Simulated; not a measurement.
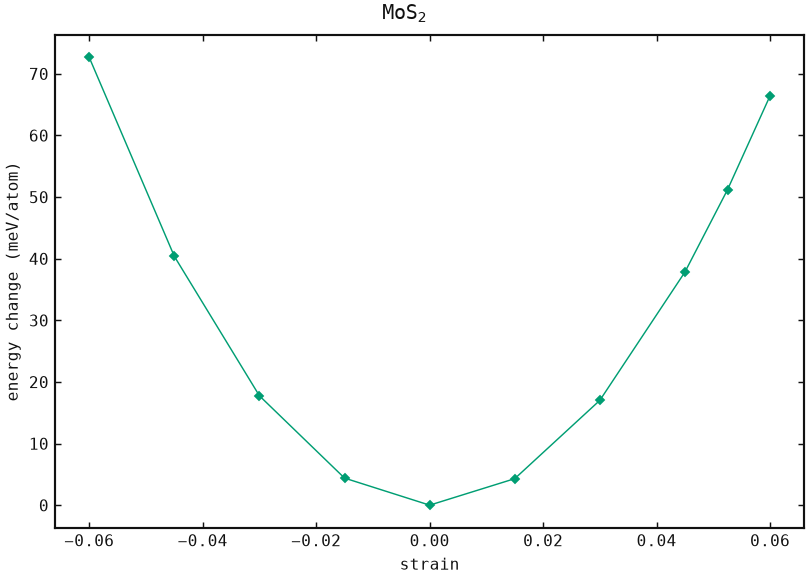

The figure shows the energy change against strain for MoS₂, space group P6_3/mmc (No. 194).

Structure:
```
CELL_PARAMETERS angstrom
3.18558 0.00000 0.00000
-1.59279 2.75880 0.00000
0.00000 0.00000 14.51045
ATOMIC_POSITIONS crystal
Mo 0.33333 0.66667 0.25000
Mo 0.66667 0.33333 0.75000
S 0.33333 0.66667 0.64232
S 0.66667 0.33333 0.14232
S 0.33333 0.66667 0.85768
S 0.66667 0.33333 0.35768
```

How it was computed, with an electronic-structure code: homogeneous strain of a crystal along one Voigt pattern with engineering shear, fractional coordinates fixed, by plane-wave density functional theory with PAW datasets, free energies less that of the undisturbed cell, pressure positive in compression; scalar-relativistic. Level: PBE, no spin polarisation.

```json
{"setting": "wave cutoff", "value": "420 eV"}
{"setting": "k mesh", "value": "12×12×2"}
{"setting": "occupations", "value": "Gaussian"}
{"setting": "smearing width", "value": "0.05 eV"}
{"setting": "k shift", "value": "(0, 0, 0) (mesh steps)"}
{"setting": "start", "value": "relaxed"}
{"setting": "strain pattern", "value": "(1, -1, 0, 0, 0, 0) (xx yy zz yz xz xy with engineering shear)"}
```

From this curve and the settings, what does the calculation give for the tensile stress summed over the strain pattern, pressure and gap on the k mesh at the same points?

The tensile stress summed over the strain pattern rises from −18.5 GPa at strain −0.0600 to 16.0 GPa at 0.0600, and changes sign near 0.000. The pressure goes from 1.409 GPa at strain −0.0600 to 1.320 GPa at 0.0600, not monotonically, with a low of −0.019 GPa at 0.0000. The gap on the k mesh stays open and runs from 1.542 eV at strain −0.0600 to 1.484 eV at 0.0600, with its least value, 1.410 eV, at 0.0000.

```csv
strain,tensile stress summed over the strain pattern (GPa),pressure (GPa),gap on the k mesh (eV)
-0.0600,-18.5,1.409,1.542
-0.0450,-13.7,0.777,1.481
-0.0300,-9.0,0.332,1.439
-0.0150,-4.4,0.068,1.417
0.0000,0.0,-0.019,1.410
0.0150,4.3,0.067,1.416
0.0300,8.4,0.321,1.433
0.0450,12.4,0.741,1.457
0.0525,14.2,1.011,1.470
0.0600,16.0,1.320,1.484
```

Time and hardware: 10 of the runs behind this (PBE single point; inputs of 6 atoms) took 19 to 50 s of wall time each (median 35 s), on one thread of Intel Xeon at 2.5 GHz (Skylake/Cascade Lake). Launch command: `dft run input.yaml --threads 1 --pin off --max-ram 2560MiB --backend cpu --events-out ev --progress --plain --runs-dir out`. The hosts were shared, so the times are rough. The program was a development build.
